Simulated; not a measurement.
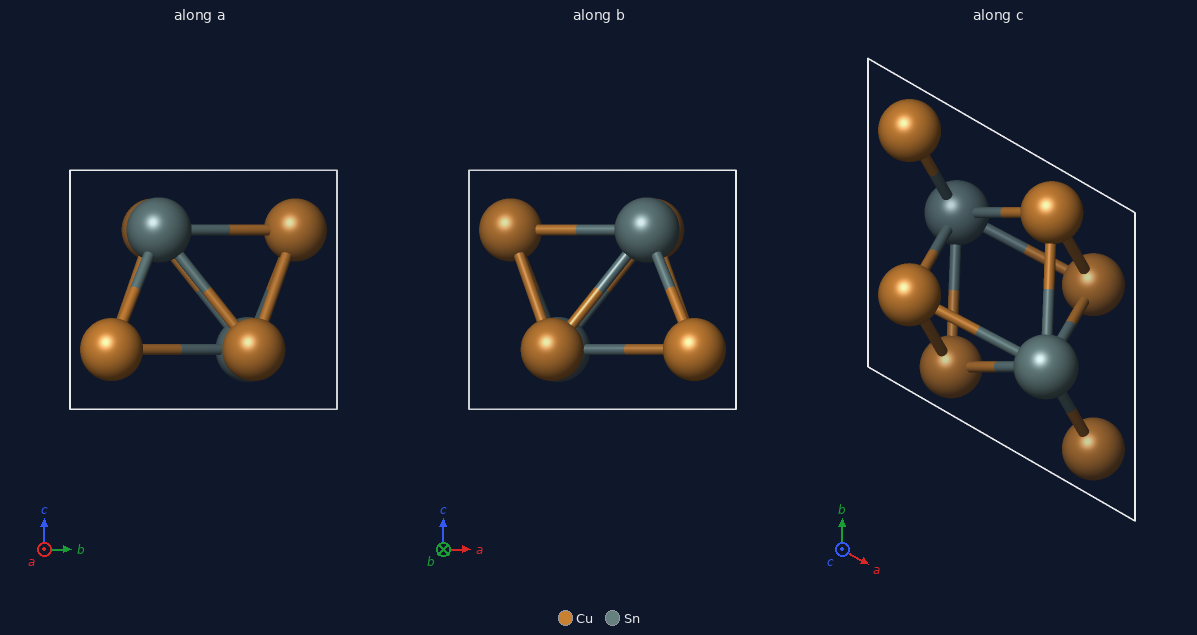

Structure drawing (ball-and-stick), viewed along the a axis, along the b axis and along the c axis. Thin lines show the conventional unit cell, with boundary atoms drawn in all their periodic places.

Cell parameters: a = 5.51 Å, b = 5.51 Å, c = 4.27 Å, α = 90.00°, β = 90.00°, γ = 120.00°.

Determine the stoichiometry.

Answer. Cu$_{3}$Sn. The cell holds 6 Cu, 2 Sn, counting shared atoms by their share.

Name the space group.

Answer. P6_3/mmc (No. 194), with Cu on 6h and Sn on 2c.

The structure comes from a structure listed in the Materials Project. Earlier steps of the study, as a rule a relaxation of our own, may have changed the cell and positions, so they can lie some per cent off the listed ones. It was the input of a calculation with the program.

At this level of theory the run's own cell isn't at rest (compressed, at 5 GPa), so its distances can differ from those at equilibrium, the more so the softer the solid.

A run of the PBE single point behind this (8 atoms in its input) needed 5.4 s of wall time on 2 threads of Arm Neoverse V2, with a peak memory of 0.52 GiB. The host was shared, so the time is rough. The program was a development build.
